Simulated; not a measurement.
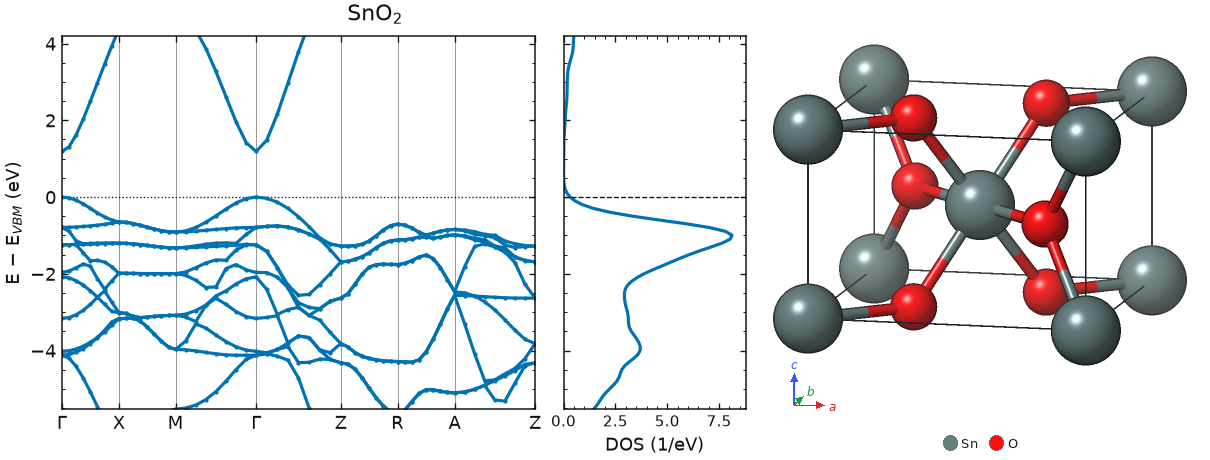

Band structure and density of states, beside the structure. Energies are counted from the top of the valence band. The path runs straight from each named point to the next. The DOS curve is built from the levels of the k mesh with Gaussians 0.55 eV wide, which also blur the band edges; ripples of that width can come from the mesh.

The input:

```yaml
crystal:
  lattice:
    - [4.738, 0.0, 0.0]
    - [0.0, 4.738, 0.0]
    - [0.0, 0.0, 3.1865]
  atoms:
    - { symbol: Sn, position: [0.5, 0.5, 0.5] }
    - { symbol: Sn, position: [0.0, 0.0, 0.0] }
    - { symbol: O, position: [0.8071, 0.1929, 0.5] }
    - { symbol: O, position: [0.6929, 0.6929, 0.0] }
    - { symbol: O, position: [0.1929, 0.8071, 0.5] }
    - { symbol: O, position: [0.3071, 0.3071, 0.0] }
kpoints:
  mp_grid: { grid: [6, 6, 8] }
  band_path:
    path:
      - [0.0, 0.0, 0.0]
      - [0.0, 0.5, 0.0]
      - [0.5, 0.5, 0.0]
      - [0.0, 0.0, 0.0]
      - [0.0, 0.0, 0.5]
      - [0.0, 0.5, 0.5]
      - [0.5, 0.5, 0.5]
      - [0.0, 0.0, 0.5]
    npoints: 8
scf:
  occupations: { method: fermi_dirac, width: 0.05 }
hamiltonian:
  xc: pbesol
  pseudopotentials: { kind: all_electron, lapw: { basis_error: 0.002 } }
output:
  forces: true
  stress: true
  eigenvalues: true
```

System: rutile-type SnO2, space group P4_2/mnm, 6 atoms in the cell.

Computed with an electronic-structure code: PBEsol, all-electron LAPW, no spin polarisation, no spin-orbit coupling, 6×6×8 k mesh, Fermi-Dirac smearing of 0.05 eV.

What does the band structure say about the gap?

The bands leave a gap. The gap along this path is 1.19 eV and direct: both edges lie at Γ.

How many bands meet at the valence-band top?

The top valence level at Γ is a single band, not degenerate (spin aside).

LDA, GGA and most meta-GGA functionals understate gaps. The cell is at 5 GPa in this functional.

Timing: the PBEsol band structure behind this (6 atoms in its input) took 13 s of wall time on 4 threads of Intel Xeon 6975P-C (Granite Rapids), with a peak memory of 0.83 GiB. Command: `dft run input.yaml --threads 4 --pin off --max-ram 12288MiB --backend cpu --events-out ev --progress --plain --runs-dir out`. The host was shared, and the program was a development build.
